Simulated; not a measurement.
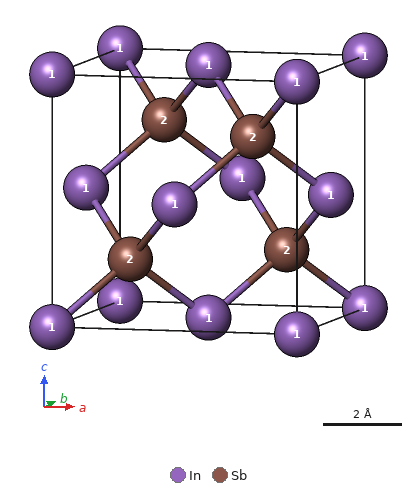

Fig. 1: The input geometry (ball-and-stick view of the cell 4 times as large as that of the calculation, set on its symmetry axes, seen slightly off an axis; atoms are numbered from 1 in the order of the input). Near neighbours in the crystal (not all of them lie inside the picture): In has 4 Sb at 2.82 Å; Sb has 4 In at 2.82 Å.

## Geometry relaxation, with input and output: InSb

The run: geometry relaxation of InSb (F-43m, 2 atoms in the cell). Method and program: DFT PBEsol, scalar-relativistic, plane waves, PAW, no spin polarisation.

The structure derives from an entry of the Crystallography Open Database. It belongs to a series of runs on one base structure; here: cell and atoms relaxed tightly for response. Figures and captions count atoms from 1; the log counts them from 0 in places.

## Input
```yaml
crystal:
  lattice:
    - [0.0, 3.2599290682, 3.2599290682]
    - [3.2599290682, 0.0, 3.2599290682]
    - [3.2599290682, 3.2599290682, 0.0]
  atoms:
    - { symbol: In, position: [0.0, 0.0, 0.0] }
    - { symbol: Sb, position: [0.75, 0.75, 0.75] }
basis:
  ecutwfc: 420
kpoints:
  mp_grid: { grid: [12, 12, 12] }
hamiltonian:
  xc: pbesol
scf:
  occupations: { method: fermi_dirac, width: 0.15 }
output:
  forces: true
  stress: true
  eigenvalues: true
relax:
  adjacent_minimum: "off"
  f_tol: 0.001
  max_steps: 60
  cell: { stress_tol: 0.01 }
```

Run on 1 thread of Arm Neoverse V2, 128 GiB of memory available, shared host.

Launch command:
```bash
dft run input.yaml --threads 1 --pin off --max-ram 3072MiB --backend cpu --events-out ev --progress --plain --runs-dir out
```

## Output
```
Engine: dft, aarch64-unknown-linux-gnu
Pseudopotentials: kind: paw
Pseudopotential: In, paw, valence charge 13, recommended cutoff 420 eV (normal), In.paw
Pseudopotential: Sb, paw, valence charge 15, recommended cutoff 420 eV (normal), Sb.paw
Functional definition: PBEsol
  exchange = pbesol_x
  correlation = pbesol_c
Crystal: 2 atoms, lattice volume = 69.287 Å³
Basis set: ecut = 420 eV, 1363 PW (Γ), exchange–correlation on 64×64×64 points (8 copies of the dense FFT grid, shifted against one another)
Bands: 18, of which v1, the nominal top of the filled ones, is band 14 counted from 1 (13 counted from 0)
Symmetry: 24 space group operations
Space group: F-43m (ITA 216), of the structure as read, at distance tolerance 4.1e-5 Å
k-points: 72 of 1728 (time reversal used)
Non-local potential: In, projectors of the file, l = 0: 2, l = 1: 2, l = 2: 2, l = 3: 2
Non-local potential: Sb, projectors of the file, l = 0: 2, l = 1: 2, l = 2: 2, l = 3: 2
PAW form: soft (Blöchl's): semilocal exchange-correlation on the pseudo side does not see the compensation charge
PAW frozen core: In, regenerated for the run's functional, and the local potential with it (the file was generated under x = pbe(κ = 0.804, μ = 0.2195149727645171), c = pbe(β = 0.06672455060314922))
PAW frozen core: Sb, regenerated for the run's functional, and the local potential with it (the file was generated under x = pbe(κ = 0.804, μ = 0.2195149727645171), c = pbe(β = 0.06672455060314922))
PAW one-centre angular grid: In, 590 points (default); XC on 64 Gauss nodes
PAW one-centre angular grid: Sb, 590 points (default); XC on 64 Gauss nodes
Initial density: superposition of atomic densities (neutral atoms: chi_scale 0, normalization atom), corrected by the library's trained network
Initial wavefunctions: pseudopotential atomic-orbital guess
Functional: x = pbesol(κ = 0.804, μ = 0.12345679012345678), c = pbesol(β = 0.046)
SCF iter   1: F=—  HF=-11933.657701 eV  |F-HF|=—  |Δ(HF+E_count)|=         —  Δρ=3.48e-3  dr2=1.35e-2  ethr=1.77e-3  ⟨swp⟩=5.6  Hψ=6548  notcnv=0
preconditioner: auto → none  [insulator: Δε(μ)=0.416 eV  Ē_g=13.865 eV  σ=0.150 eV  W_gap=0.60  n_scr=14 (ndim 8)  ℏωp=18.9 eV  f_vac=0.116  D(μ)=0.07/eV (n_scr^D=0)  ε∞_Penn≈2.9]
SCF iter   2: F=—  HF=-11933.651653 eV  |F-HF|=—  |Δ(HF+E_count)|=   6.05e-3  Δρ=1.32e-3  dr2=9.46e-4  ethr=4.83e-5  ⟨swp⟩=2.1  Hψ=2220  notcnv=0
SCF iter   3: F=—  HF=-11933.651828 eV  |F-HF|=—  |Δ(HF+E_count)|=   1.75e-4  Δρ=4.51e-4  dr2=1.40e-4  ethr=3.38e-6  ⟨swp⟩=2.0  Hψ=1947  notcnv=0
SCF iter   4: F=—  HF=-11933.651864 eV  |F-HF|=—  |Δ(HF+E_count)|=   3.55e-5  Δρ=1.82e-4  dr2=1.69e-5  ethr=5.00e-7  ⟨swp⟩=2.0  Hψ=1948  notcnv=0
SCF iter   5: F=—  HF=-11933.651888 eV  |F-HF|=—  |Δ(HF+E_count)|=   2.45e-5  Δρ=3.20e-5  dr2=4.92e-7  ethr=6.05e-8  ⟨swp⟩=2.9  Hψ=2013  notcnv=0
SCF iter   6: F=-11933.651888 eV  HF=-11933.651888 eV  |F-HF|=1.98e-8  |Δ(HF+E_count)|=   7.23e-8  Δρ=8.13e-6  dr2=3.36e-8  ethr=3.57e-10  ⟨swp⟩=7.0  Hψ=6536  notcnv=0
SCF 1 converged in 6 iterations: F = -11933.651888 eV  dr2 = 3.36e-8
  greatest PAW one-centre occupation: 0.996 electrons in one spin orbital (limit 2), on the Sb atom at site 1 (counted from 0), in its partial waves of l = 2
relax step   1: F+E_penalty+E_count = -11933.65188809 eV  Δ(F+E_penalty+E_count) = +0.000e0 eV  max|allowed force component| = 1.665e-16 eV/Å  Δτ_max = 0.0000 Å  P = +0.009 GPa  Ω = 69.287 Å³  (6 SCF iters, dr2 threshold 1.00e-7 eV, accepted)
Initial density: handed on by an earlier stage of this run
Initial wavefunctions: pseudopotential atomic-orbital guess (no wavefunctions were taken with the density)
iter 1 solved again at ethr=5.19e-7 eV; its pass at ethr=3.10e-3 eV (dr2=1.45e-4 eV) is discarded
SCF iter   1: F=—  HF=-11933.651886 eV  |F-HF|=—  |Δ(HF+E_count)|=         —  Δρ=8.71e-6  dr2=3.54e-8  ethr=5.19e-7  ⟨swp⟩=3.0  Hψ=9891  notcnv=0
eigensolver tolerance schedule: the retry pair's looser diagonalisation over-reported the residual by 4105.77 of it (diagonalisation noise at 2.20 of the residual, at the tolerance the schedule requests for it); recorded, not acted on — ethr = c·dr2/N_el stays at c = 1.0e-1
preconditioner: auto → none  [insulator: Δε(μ)=0.444 eV  Ē_g=13.883 eV  σ=0.150 eV  W_gap=0.63  n_scr=14 (ndim 8)  ℏωp=18.9 eV  f_vac=0.100  D(μ)=0.07/eV (n_scr^D=0)  ε∞_Penn≈2.9]
SCF iter   2: F=—  HF=-11933.651888 eV  |F-HF|=—  |Δ(HF+E_count)|=   2.43e-6  Δρ=3.50e-6  dr2=9.20e-9  ethr=1.26e-10  ⟨swp⟩=2.9  Hψ=2584  notcnv=0
SCF iter   3: F=—  HF=-11933.651888 eV  |F-HF|=—  |Δ(HF+E_count)|=   1.07e-8  Δρ=1.64e-6  dr2=1.88e-9  ethr=3.29e-11  ⟨swp⟩=2.9  Hψ=2373  notcnv=0
SCF iter   4: F=—  HF=-11933.651888 eV  |F-HF|=—  |Δ(HF+E_count)|=   3.90e-9  Δρ=4.47e-7  dr2=1.62e-10  ethr=6.70e-12  ⟨swp⟩=3.0  Hψ=2076  notcnv=0
SCF iter   5: F=—  HF=-11933.651888 eV  |F-HF|=—  |Δ(HF+E_count)|=  4.69e-10  Δρ=8.53e-8  dr2=4.49e-12  ethr=5.78e-13 (applied; sched 1.00e-12)  ⟨swp⟩=2.0  Hψ=1633  notcnv=0
SCF iter   6: F=-11933.651888 eV  HF=-11933.651888 eV  |F-HF|=3.64e-12  |Δ(HF+E_count)|=  7.28e-12  Δρ=1.44e-8  dr2=2.23e-13  ethr=1.00e-12  ⟨swp⟩=6.0  Hψ=5207  notcnv=0
SCF 2 converged in 6 iterations: F = -11933.651888 eV  dr2 = 2.23e-13
relax step   2: F+E_penalty+E_count = -11933.65188811 eV  Δ(F+E_penalty+E_count) = -1.653e-8 eV  max|allowed force component| = 2.128e-16 eV/Å  Δτ_max = 0.0000 Å  P = +0.009 GPa  Ω = 69.287 Å³  stress off target by 9.42e-3 GPa  SCF on the basis re-selected at this cell (its energy is not comparable with the rows above)  (6 SCF iters)
```

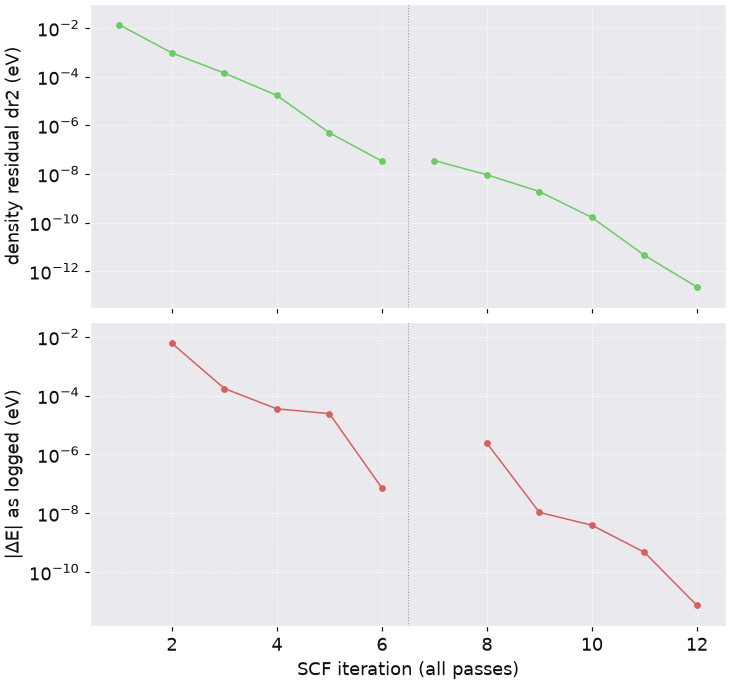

Fig. 2: Convergence of the self-consistent field: density residual dr2 and size of the energy change against the SCF iteration. The dotted lines part the SCF passes of the relaxation: geometry steps, rejected trials and re-solves on a re-selected basis. The passes take 6 and 6 iterations.

```
basis re-selected at this cell: Δ(F+E_penalty+E_count) = -1.653e-8 eV, ΔP = +0.000 GPa vs the last step (what re-selecting the basis moved, of the pressure what is left beyond the Pulay correction that the steps carried, after the strain that the cell walked since its last selection, with what the two solves' SCF thresholds leave and, on support functions, any second-order correction that the steps lacked; it is no measure of the basis error at this ecutwfc). This SCF's stress stands 9.42e-3 GPa from its target on what of the cell is left free (relax.cell.stress_tol is 1.00e-2 GPa) and its largest allowed force component is 2.13e-16 eV/Å (relax.f_tol is 1.00e-3 eV/Å): within both
SCF converged after 6 iterations
Free energy (F): -11933.651888 eV
Harris-Foulkes:  -11933.651888 eV  (|F-HF|=3.64e-12)
Internal energy: -11933.644846 eV  (E = F + TS)
E sigma→0 (E₀):  -11933.648367 eV
Entropy (-TS):   -0.007042 eV (-3.521 meV/atom)
Fermi energy:    7.238891 eV
--- Per-component energies (eV) ---
  E_band       = -269.374489
  E_kinetic    = 450.967570
  E_local      = -3226.904367  (includes V_loc(G=0)·N_el)
  E_nonlocal   = 732.970791
  E_hartree    = 1384.266840
  E_xc         = -350.600420
  E_vxc        = -196.082139  (∫ρ·V_xc dr)
  E_paw        = -8584.709165  (= ΣΔE_a)
  E_vpaw       = -798.860030  (= ΣTr[D̂ρ^β])
  E_aug_tail   = 0.000024  (compensation charges beyond the density's cutoff)
  E_ewald      = -2340.203877
  E_core_change = 0.567760  (= ΣΔE_core)
  E_smearing   = -0.007042  (= −TS)
  E_closure    = 0.000000  (closes the sum)
  Σ components = -11933.651888   (vs F -11933.651888, Δ=0.00e0)
--- Forces (eV/Å), atoms counted from 1 ---
  atom   1  In    -0.00000000     0.00000000     0.00000000
  atom   2  Sb     0.00000000    -0.00000000    -0.00000000
  max |Σ_I F_I| component: 9.25e-17 eV/Å
--- Stress (GPa, compression-positive) ---
        0.009417       0.000000      -0.000000
       -0.000000       0.009417       0.000000
       -0.000000       0.000000       0.009417
  P = ⅓ Tr σ = 0.0094 GPa (0.094 kbar)
--- Band table (eV; the first three rows and the last of 72) ---
  k-point 0: bands = ["-21.4981", "-21.4981", "-21.4981", "-21.4820", "-21.4820", "-7.5015", "-7.5015", "-7.5015", "-7.4200", "-7.4200", "-3.6364", "6.6216", "6.9969", "6.9969", "6.9969", "9.9454", "9.9454", "9.9454"]
  k-point 1: bands = ["-21.4980", "-21.4980", "-21.4980", "-21.4820", "-21.4820", "-7.5047", "-7.5001", "-7.5001", "-7.4201", "-7.4201", "-3.5745", "5.6780", "6.8997", "6.8997", "7.6395", "10.0570", "10.0817", "10.0817"]
  k-point 2: bands = ["-21.4980", "-21.4978", "-21.4978", "-21.4819", "-21.4819", "-7.5133", "-7.4962", "-7.4962", "-7.4204", "-7.4204", "-3.3937", "4.5049", "6.6713", "6.6713", "7.8807", "10.3904", "10.3904", "10.6297"]
  k-point 71: bands = ["-21.4978", "-21.4977", "-21.4960", "-21.4819", "-21.4809", "-7.5680", "-7.4721", "-7.4617", "-7.4289", "-7.4191", "-1.6956", "1.2531", "4.1937", "4.3241", "10.4150", "10.9207", "11.1456", "11.8795"]
--- Relaxed structure (1 steps of the walk, 1 accepted, 1 SCFs on fresh bases) ---
  F+E_penalty+E_count = -11933.65188811 eV   max|allowed force component| = 2.128e-16 eV/Å   (the final SCF, on the basis selected at the relaxed cell)
  cell:  # Å, volume = 69.2874 Å³
    - [0.0, 3.2599290682, 3.2599290682]
    - [3.2599290682, 0.0, 3.2599290682]
    - [3.2599290682, 3.2599290682, 0.0]
  atoms:
    - { symbol: In, position: [0.0, 0.0, 0.0] }
    - { symbol: Sb, position: [0.75, 0.75, 0.75] }
```

## Trajectory as extended XYZ (Å, eV, eV/Å), 2 frames, from step=1 to step=2
```
2
Lattice="0.0000 3.2599 3.2599 3.2599 0.0000 3.2599 3.2599 3.2599 0.0000" Properties=species:S:1:pos:R:3:forces:R:3 step=1 energy=-11933.65189 pressure_GPa=0.01
In    0.0000    0.0000    0.0000    0.0000   0.0000   0.0000
Sb    4.8899    4.8899    4.8899    0.0000   0.0000   0.0000
2
Lattice="0.0000 3.2599 3.2599 3.2599 0.0000 3.2599 3.2599 3.2599 0.0000" Properties=species:S:1:pos:R:3:forces:R:3 step=2 energy=-11933.65189 pressure_GPa=0.01
In    0.0000    0.0000    0.0000    0.0000   0.0000   0.0000
Sb    4.8899    4.8899    4.8899    0.0000   0.0000   0.0000
```

## Summary

| quantity | value |
| --- | --- |
| outcome | converged |
| space group (tolerance 0.01 Å) | F-43m (216) |
| electrons treated | 28 |
| free energy | −11933.6519 eV |
| Fermi energy | 7.239 eV |
| gap on the k-point mesh | none (metallic) |
| pressure | 0.01 GPa |
| final volume | 69.29 Å³ |
| largest force (length of the vector) at the end | under 0.001 eV/Å |
| final cell | a = 4.610 Å, b = 4.610 Å, c = 4.610 Å, α = 60.00°, β = 60.00°, γ = 60.00° |
| wall time | 23 s |
| peak memory | 0.41 GiB |

## Notes

Results are sensitive to the k-point mesh.
